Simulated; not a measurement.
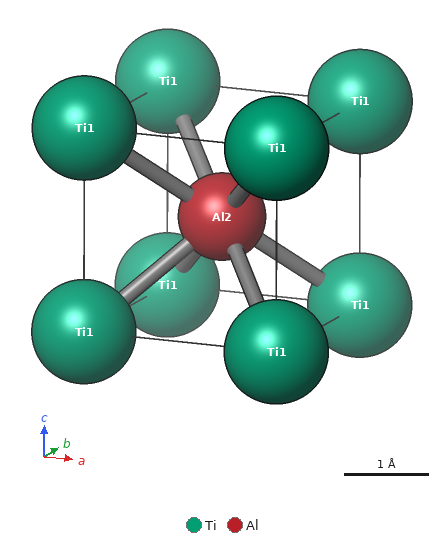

**Figure 1.** The structure as given in the input (ball-and-stick view of the cell of the calculation, seen slightly off an axis; atoms are numbered from 1 in the order of the input). Near neighbours in the crystal (not all of them lie inside the picture): Ti has 8 Al at 2.18 to 2.19 Å; Al has 8 Ti at 2.18 to 2.19 Å.

# TiAl: a failed or faulty run and its cure

System: TiAl (Cmmm, 2 atoms in the cell).
Method of the first run: DFT, PBEsol, plane waves, PAW, no spin polarisation.

The structure derives from a Materials Project entry. Some settings of this run were made unusual or wrong on purpose. Text and figures count atoms from 1; the logs count them from 0 in places.

Input file, the first run:
```yaml
crystal:
  lattice:
    - [2.52517926, 0.0, 0.0]
    - [0.0, 2.52517926, 0.00631295]
    - [0.0, 0.00631295, 2.52517926]
  atoms:
    - { symbol: Ti, position: [0.0, 0.0, 0.0] }
    - { symbol: Al, position: [0.5, 0.5, 0.5] }
basis:
  ecutwfc: 420
kpoints:
  mp_grid: { grid: [20, 20, 20] }
hamiltonian:
  xc: pbesol
scf:
  occupations: { method: gaussian, width: 0.15 }
  max_iter: 60
output:
  forces: true
  eigenvalues: true
  stress: true
```

Launched with:
```bash
dft run input.yaml --threads 1 --pin off --max-ram 2560MiB --backend cpu --events-out ev --progress --plain --runs-dir out
```

Hardware: 1 thread of AMD EPYC (Zen 5), 32 GiB of memory available, shared host.

Output, shortened to warnings, some set-up lines, iterations and results (the first run):
```
Basis set: ecut = 420 eV, 305 PW (Γ), exchange–correlation on 36×36×36 points (8 copies of the dense FFT grid, shifted against one another)
Symmetry: 8 space group operations
k-points: 1221 of 8000
Initial density: superposition of atomic densities (neutral atoms: chi_scale 0, normalization atom), corrected by the library's trained network
[...]
SCF iter   1: F=—  HF=-2991.289765 eV  |F-HF|=—  |Δ(HF+E_count)|=         —  Δρ=4.83e-2  dr2=3.58e-1  ethr=1.77e-3  ⟨swp⟩=5.1  Hψ=78368  notcnv=0
SCF iter   2: F=—  HF=-2991.227656 eV  |F-HF|=—  |Δ(HF+E_count)|=   6.21e-2  Δρ=3.15e-2  dr2=1.69e-1  ethr=1.77e-3  ⟨swp⟩=2.0  Hψ=26886  notcnv=0  defer=177
SCF iter   3: F=—  HF=-2991.172263 eV  |F-HF|=—  |Δ(HF+E_count)|=   5.54e-2  Δρ=2.24e-3  dr2=1.82e-4  ethr=1.12e-3  ⟨swp⟩=2.3  Hψ=24592  notcnv=0  defer=178
SCF iter   4: F=—  HF=-2991.172325 eV  |F-HF|=—  |Δ(HF+E_count)|=   6.26e-5  Δρ=1.22e-4  dr2=6.07e-7  ethr=1.21e-6  ⟨swp⟩=2.6  Hψ=28927  notcnv=0  defer=226
SCF iter   5: F=—  HF=-2991.172173 eV  |F-HF|=—  |Δ(HF+E_count)|=   1.52e-4  Δρ=1.49e-5  dr2=2.30e-8  ethr=6.67e-10  ⟨swp⟩=4.9  Hψ=73651  notcnv=0
SCF iter   6: F=-2991.172173 eV  HF=-2991.172173 eV  |F-HF|=5.21e-10  |Δ(HF+E_count)|=   8.29e-9  Δρ=2.69e-6  dr2=6.54e-10  ethr=1.54e-10  ⟨swp⟩=2.2  Hψ=48623  notcnv=0
SCF 1 converged in 6 iterations: F = -2991.172173 eV  dr2 = 6.54e-10
SCF converged after 6 iterations
Free energy (F): -2991.172173 eV
Harris-Foulkes:  -2991.172173 eV  (|F-HF|=5.21e-10)
Internal energy: -2991.157875 eV  (E = F + TS)
E sigma→0 (E₀):  -2991.165024 eV
Entropy (-TS):   -0.014298 eV (-7.149 meV/atom)
Fermi energy:    23.508175 eV
--- Per-component energies (eV) ---
  E_band       = 22.697195
  E_kinetic    = 339.443721
  E_local      = -653.514942  (includes V_loc(G=0)·N_el)
  E_nonlocal   = 30.935890
  E_hartree    = 330.450396
  E_xc         = -149.675650
  E_vxc        = -168.157918  (∫ρ·V_xc dr)
  E_paw        = -1486.596759  (= ΣΔE_a)
  E_vpaw       = -186.909826  (= ΣTr[D̂ρ^β])
  E_aug_tail   = 0.000118  (compensation charges beyond the density's cutoff)
  E_ewald      = -1402.359172
  E_core_change = 0.158523  (= ΣΔE_core)
  E_smearing   = -0.014298  (= −TS)
  E_closure    = 0.000000  (closes the sum)
  Σ components = -2991.172173   (vs F -2991.172173, Δ=0.00e0)
--- Forces (eV/Å), atoms counted from 1 ---
  atom   1  Ti    -0.00000000     0.00000000    -0.00000000
  atom   2  Al     0.00000000     0.00000000     0.00000000
  max |Σ_I F_I| component: 2.47e-31 eV/Å
--- Stress (GPa, compression-positive) ---
      274.881119       0.000000       0.000000
        0.000000     274.850863      -1.469333
       -0.000000      -1.469333     274.850863
  P = ⅓ Tr σ = 274.8609 GPa (2748.609 kbar)
```

### What should be changed in this input?

The input was spoiled on purpose: a lattice far too small (`crystal.lattice`). The atoms are squeezed together and the pressure is enormous. The run converged all the same; its numbers are those of the faulty input and shouldn't be used.

A run of the same system that converges differs from this input as follows (lines with − go, lines with + come):
```diff
-    - [2.52517926, 0.0, 0.0]
-    - [0.0, 2.52517926, 0.00631295]
-    - [0.0, 0.00631295, 2.52517926]
+    - [3.1564740774, 0.0, 0.0]
+    - [0.0, 3.1564740774, -0.0631294815]
+    - [0.0, -0.0631294815, 3.1564740774]
-  max_iter: 60
```

Output, shortened to warnings, some set-up lines, iterations and results (the second run):
```
Basis set: ecut = 420 eV, 619 PW (Γ), exchange–correlation on 48×48×48 points (8 copies of the dense FFT grid, shifted against one another)
Symmetry: 8 space group operations
k-points: 1221 of 8000
Initial density: superposition of atomic densities (neutral atoms: chi_scale 0, normalization atom), corrected by the library's trained network
[...]
SCF iter   1: F=—  HF=-2998.990040 eV  |F-HF|=—  |Δ(HF+E_count)|=         —  Δρ=5.06e-3  dr2=1.21e-2  ethr=1.77e-3  ⟨swp⟩=5.0  Hψ=75666  notcnv=0
SCF iter   2: F=—  HF=-2998.988261 eV  |F-HF|=—  |Δ(HF+E_count)|=   1.78e-3  Δρ=3.55e-3  dr2=7.14e-3  ethr=8.05e-5  ⟨swp⟩=1.0  Hψ=24420  notcnv=0
SCF iter   3: F=—  HF=-2998.986368 eV  |F-HF|=—  |Δ(HF+E_count)|=   1.89e-3  Δρ=5.67e-4  dr2=4.81e-5  ethr=4.76e-5  ⟨swp⟩=2.1  Hψ=18249  notcnv=0
SCF iter   4: F=—  HF=-2998.986368 eV  |F-HF|=—  |Δ(HF+E_count)|=   9.55e-8  Δρ=1.21e-4  dr2=2.04e-6  ethr=3.20e-7  ⟨swp⟩=3.0  Hψ=24925  notcnv=0
SCF iter   5: F=—  HF=-2998.986368 eV  |F-HF|=—  |Δ(HF+E_count)|=   5.55e-7  Δρ=2.11e-5  dr2=1.25e-7  ethr=1.36e-8  ⟨swp⟩=2.6  Hψ=22308  notcnv=0
SCF iter   6: F=-2998.986368 eV  HF=-2998.986368 eV  |F-HF|=1.46e-10  |Δ(HF+E_count)|=   3.41e-8  Δρ=2.85e-6  dr2=1.53e-9  ethr=6.67e-10  ⟨swp⟩=4.5  Hψ=49444  notcnv=0
SCF 1 converged in 6 iterations: F = -2998.986368 eV  dr2 = 1.53e-9
SCF converged after 6 iterations
Free energy (F): -2998.986368 eV
Harris-Foulkes:  -2998.986368 eV  (|F-HF|=1.46e-10)
Internal energy: -2998.959022 eV  (E = F + TS)
E sigma→0 (E₀):  -2998.972695 eV
Entropy (-TS):   -0.027345 eV (-13.673 meV/atom)
Fermi energy:    11.627954 eV
--- Per-component energies (eV) ---
  E_band       = -158.221993
  E_kinetic    = 297.307916
  E_local      = -1011.069165  (includes V_loc(G=0)·N_el)
  E_nonlocal   = 20.745552
  E_hartree    = 430.793969
  E_xc         = -136.946529
  E_vxc        = -151.752553  (∫ρ·V_xc dr)
  E_paw        = -1477.963027  (= ΣΔE_a)
  E_vpaw       = -175.041146  (= ΣTr[D̂ρ^β])
  E_aug_tail   = 0.000113  (compensation charges beyond the density's cutoff)
  E_ewald      = -1121.986374
  E_core_change = 0.158523  (= ΣΔE_core)
  E_smearing   = -0.027345  (= −TS)
  E_closure    = 0.000000  (closes the sum)
  Σ components = -2998.986368   (vs F -2998.986368, Δ=0.00e0)
--- Forces (eV/Å), atoms counted from 1 ---
  atom   1  Ti    -0.00000000     0.00000000    -0.00000000
  atom   2  Al     0.00000000     0.00000000     0.00000000
  max |Σ_I F_I| component: 4.93e-32 eV/Å
--- Stress (GPa, compression-positive) ---
        0.394382       0.000000       0.000000
        0.000000       0.138496       3.015462
       -0.000000       3.015462       0.138496
  P = ⅓ Tr σ = 0.2238 GPa (2.238 kbar)
```

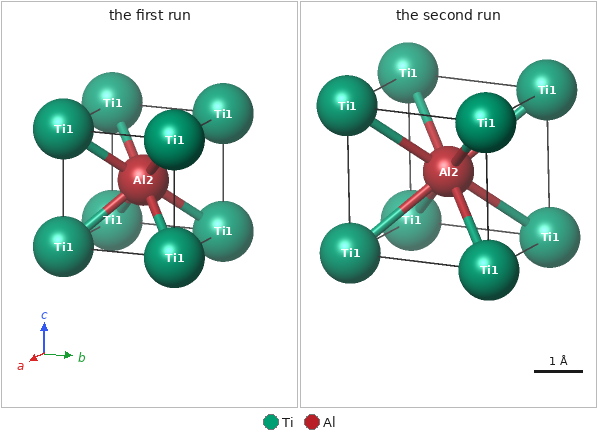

**Figure 2.** The two input geometries at one scale (ball-and-stick view of the cell of the calculation, seen slightly off an axis). No atom moves by more than 0.005 Å relative to the cell. The drawn cell changes as follows: a 2.525 → 3.156 Å (+25.0 %), b = c 2.525 → 3.157 Å (+25.0 %), α 89.7° → 92.3°; the volume changes by +95.2 %. Among the contacts that change: Ti1–Al2 2.183 → 2.770 Å.

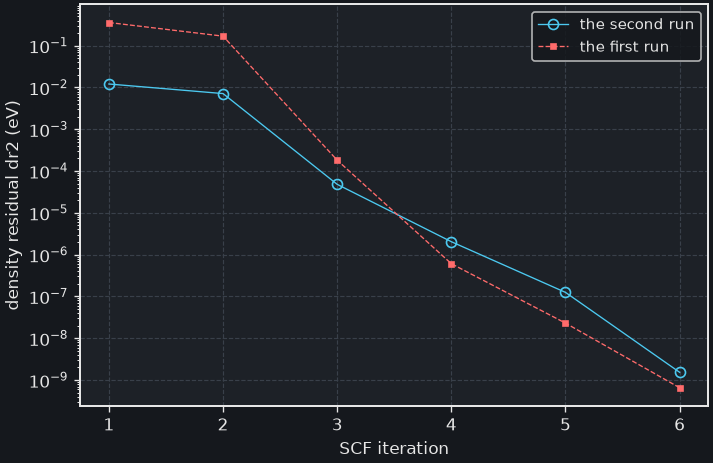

**Figure 3.** Convergence of the two runs: density residual dr2 against the SCF iteration. The second run takes 6 iterations in all, and the first run takes 6.

The two runs side by side:

| quantity | the first run | the second run |
| --- | --- | --- |
| outcome | converged | converged |
| free energy per atom (eV) | −1495.5861 | −1499.4932 |
| energy per atom, smearing taken to zero (eV) | −1495.5825 | −1499.4863 |
| gap on the mesh (eV) | 0.00 | 0.00 |
| pressure (GPa) | 274.86 | 0.22 |
| volume per atom (Å³) | 8.05 | 15.72 |
| largest force (eV/Å) | 0.000 | 0.000 |
| SCF iterations | 6 | 6 |
| irreducible k-points | 1221 | 1221 |
| plane waves at Γ | 305 | 619 |
| wall time (shared host) | 7.8 s | 10 s |

With the same functional and potentials, the second run lies 3907.1 meV per atom lower. The pressure goes from 274.86 to 0.22 GPa. The volume per atom goes from 8.05 to 15.72 Å³. The number of SCF iterations is the same. The plane waves at Γ go from 305 to 619.
